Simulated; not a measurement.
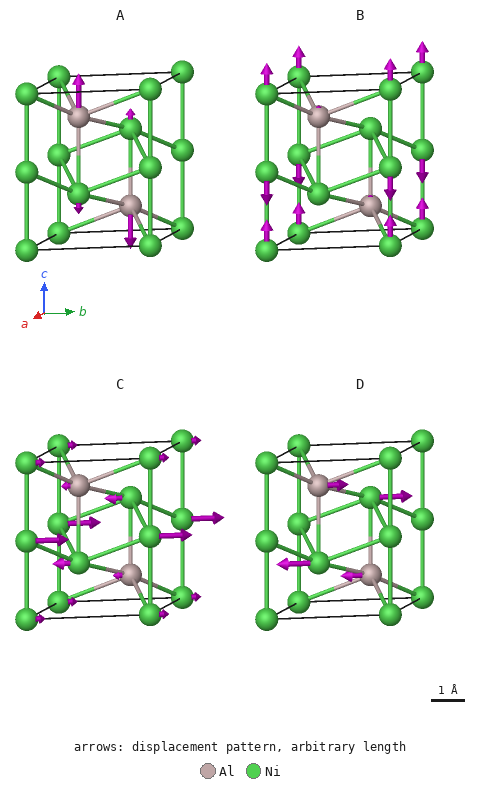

Four optical modes of a crystal of AlNi2 at the zone centre, in no order (one member of each degenerate set). The purple arrows are the displacements of the atoms (eigenvector over the root of the mass), of arbitrary overall length and sign. The picture is a ball-and-stick view of the cell of the calculation, seen slightly off an axis.

The calculation used DFT PBEsol, scalar-relativistic, plane waves, PAW. Set-up: plane-wave cutoff 420 eV; k-point mesh 12 × 12 × 8; occupations fermi dirac; smearing width 0.15 eV; no spin polarisation.

The frequencies depend somewhat on the k-mesh and the smearing.

**Order them from the lowest to the highest frequency (imaginary ones first).**

D (147 cm⁻¹), C (237 cm⁻¹), B (273 cm⁻¹), A (335 cm⁻¹). D, E_g: The Ni (1b) and Ni (1a) atoms stay at rest; all motion is along b; atoms of one kind move against one another, with no net shift of any sublattice; the kinetic energy is shared as Ni 84 %, Al 16 %. C, E_u: The Ni (1b) and Ni (1a) sublattices move against the Ni (2d) and Al sublattices, along b; the kinetic energy is shared as Ni 96 %, Al 4 %. B, A₂u: The Ni (2d) atoms hardly move; the Ni (1b) sublattice moves against the Ni (1a) and Al sublattices, along c. A, A₁g: The Ni (1b) and Ni (1a) atoms stay at rest; all motion is along c; atoms of one kind move against one another, with no net shift of any sublattice; the kinetic energy is shared as Al 81 %, Ni 19 %. The crystal is metallic in this run.

The PBEsol phonon run behind this took 5.4 min of wall time on 2 threads of Intel Xeon 6975P-C (Granite Rapids), with a peak memory of 3.2 GiB. Command: `dft run input.yaml --threads 2 --pin off --max-ram 6144MiB --backend cpu --events-out ev --progress --plain --runs-dir out`. The host was shared, so the time is rough. The program was a development build.
